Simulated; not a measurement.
```
CELL_PARAMETERS angstrom
4.24105 0.00000 0.00000
0.00000 4.24105 0.00000
0.00000 0.00000 4.24105
ATOMIC_POSITIONS crystal
Au 0.00000 0.00000 0.00000
Au 0.50000 0.50000 0.00000
Au 0.50000 0.00000 0.50000
Au 0.00000 0.50000 0.50000
```

Space group Fm-3m; a structure from a database of computed crystals, not necessarily the ambient phase; changed on purpose from its base cell (equal strain along all axes, cell held, atoms relaxed: +2.0 %); computed pressure about −7 GPa in this cell.

All numbers below come from DFT PBE, scalar-relativistic, plane waves, PAW.

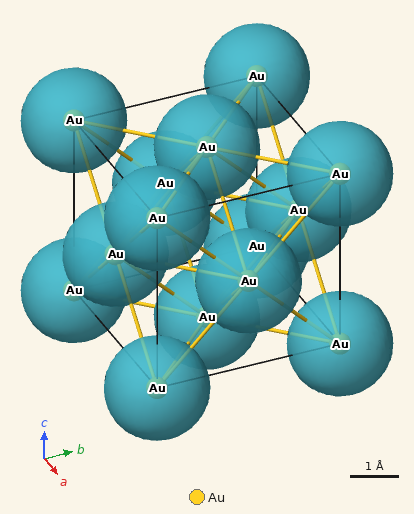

Au. Isosurface of the valence electron density at 0.5 e/Å³ (cyan), seen at an oblique angle. Sticks mark near contacts.

In a PAW calculation such maps are meaningful between the atoms, not at the nuclei.

**What does this surface tell about the bonding?**

At this value the density breaks into separate islands; it holds about 85 % of the electrons treated as valence (semicore included). It bridges none of the near contacts. It is pinched off along the shortest Au–Au (3.00 Å) contacts. On the grid the lowest density along these lines, outside the cores, is 0.22 e/Å³ (Au–Au, 3.00 Å).

**Does the calculation give a band gap?**

It has no gap at the Fermi level at this level of theory.

Run time: the PBE single point behind this (2 atoms in its input) needed 8.2 s of wall time on one thread of Intel Xeon 6975P-C (Granite Rapids), with a peak memory of 0.52 GiB. The command was `dft run input.yaml --threads 1 --pin off --max-ram 2560MiB --backend cpu --events-out ev --progress --plain --runs-dir out`. The host was shared, so the time is rough. The program was a development build.
